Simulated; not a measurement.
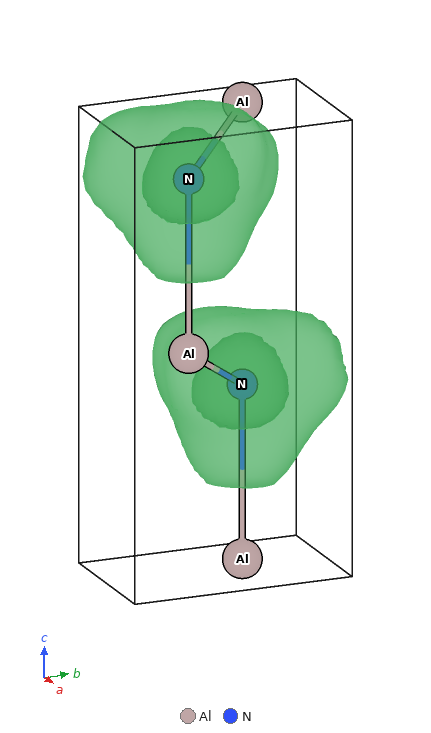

Figure. AlN. Isosurface of the electron localisation function at 0.75 (green), seen slightly off an axis. Core shells and regions of very low density are left out. Sticks mark near contacts.

Space group P6₃mc.

The calculation used DFT, LDA, PAW with the program's default frozen-core files, scalar-relativistic; relaxation of cell and atoms.

In a PAW calculation such maps are meaningful between the atoms, not at the nuclei.

Q: Identify the bonds, lone pairs and shells in this picture.

A: The ELF exceeds this value in two regions on N in which the atom's valence shell and bonds are merged, counted in one cell of 4 atoms. Regions shared between cells count once.

Values along some short contacts:
Al–N (1.87 Å): the ELF peaks at about 0.90 in the valence shell of N, 0.8 Å from its nucleus, and is about 0.85 at the midpoint.

Q: Does the calculation give a band gap?

A: It is gapped, with a Kohn–Sham gap of 4.5 eV on the k-point mesh, an upper bound to the gap of this method.

The LDA relaxation behind this (4 atoms in its input) needed 6 s (wall time) on 2 threads of Arm Neoverse V1, with a peak memory of 0.31 GiB. Command: `dft run input.yaml --threads 2 --pin off --max-ram 5120MiB --backend cpu --events-out ev --progress --plain --runs-dir out`. The host was shared, so the time is rough. The program was a development build.
